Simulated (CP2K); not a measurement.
# Ti₂O: what the fields show

```yaml
crystal:
  lattice:
    - [2.91940, 0.00000, 0.00000]
    - [-1.45970, 2.52827, 0.00000]
    - [0.00000, 0.00000, 4.71300]
  atoms:
    - { symbol: Ti, position: [0.34209, 0.66171, 0.72914] }
    - { symbol: Ti, position: [0.67207, 0.34324, 0.28370] }
    - { symbol: O, position: [0.01266, 0.01127, 0.00122] }
```

Space group P1; changed on purpose from its base cell (atoms moved at random by about 0.05 A); not relaxed (largest force 1.1 eV/Å); computed pressure about 13 GPa in this cell.

Theory: CP2K, Kohn-Sham DFT of a periodic cell, PBE, GTH-PBE with UZH-TZVP basis.

In a pseudopotential calculation such maps are meaningful between the atoms, not at the nuclei.

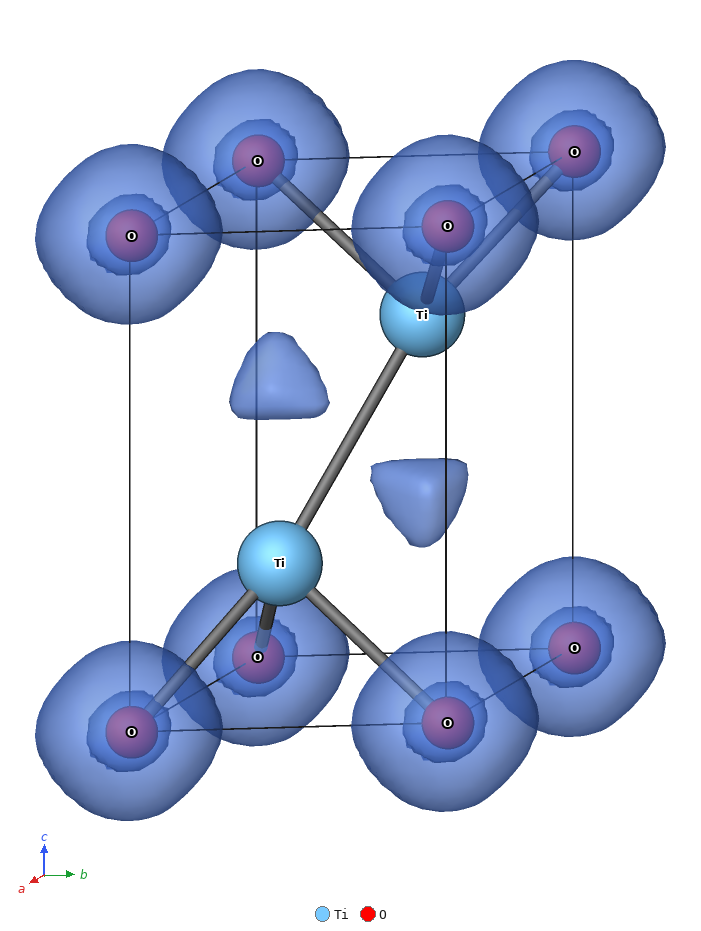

Figure 1. Isosurface of the ELF at 0.7 (blue), seen slightly off an axis. Core shells and regions of very low density are left out. Sticks mark near contacts.

### What do the ELF domains correspond to?

The surface consists of one region wrapped around O (its valence shell) and two pockets between the atoms, centred on no nucleus (multi-centre or interstitial), counted in one cell of 3 atoms. Regions shared between cells count once. Profiles from the grid: Ti–O (2.09 Å): the ELF is about 0.10 at the midpoint (no localised pair shows between them). Ti–Ti (2.66 Å): the ELF is about 0.20 at the midpoint: no shared electron pair shows on this line.

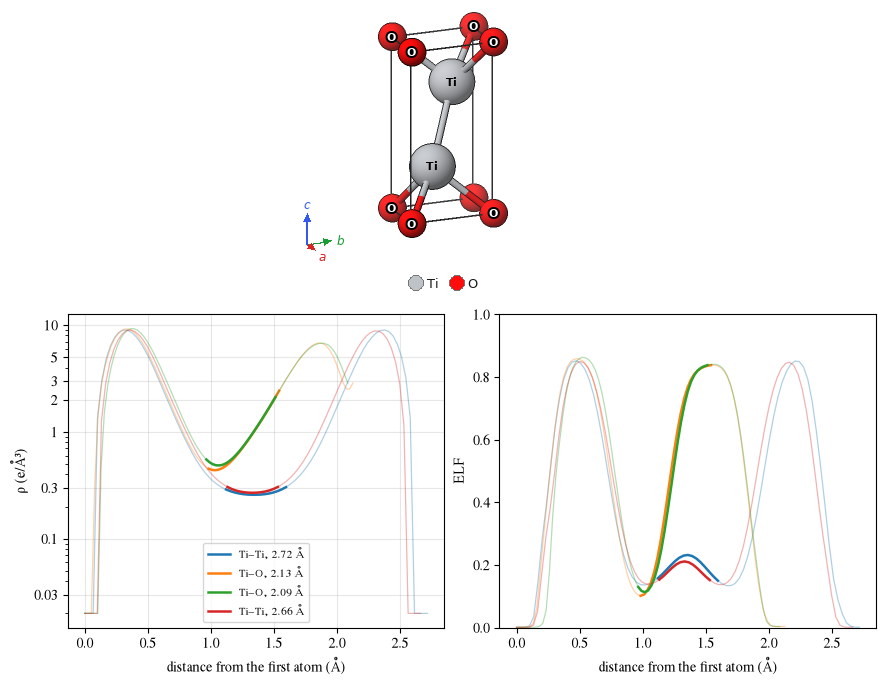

Figure 2. Valence pseudo-density and electron localisation function along straight lines between neighbouring atoms. Thin, pale parts lie inside the atomic spheres. The structure is drawn too.

### Compare the contacts.

Ti–Ti (2.72 Å): the density is about 0.26 e/Å³ at the midpoint; the ELF is about 0.25 at the midpoint: no localised pair shows between them.
Ti–O (2.13 Å): ρ at the midpoint is about 0.44 e/Å³; the ELF peaks at about 0.85 in the valence shell of O, 0.6 Å from its nucleus, and is about 0.15 at the midpoint (no localised pair shows between them).
Ti–O (2.09 Å): ρ is about 0.49 e/Å³ halfway; the ELF is about 0.10 at the midpoint (no localised pair shows between them).
Ti–Ti (2.66 Å): ρ at the midpoint is about 0.27 e/Å³; the ELF is about 0.20 at the midpoint: no shared electron pair shows on this line.

Time and hardware: the PBE single point behind this (3 atoms in its input) needed 3.8 min on one thread of Arm Neoverse V1. Launch command: `OMP_NUM_THREADS=1 cp2k.psmp -i ti2o_scf.inp -o ti2o_scf.out`. The host was shared with other jobs.
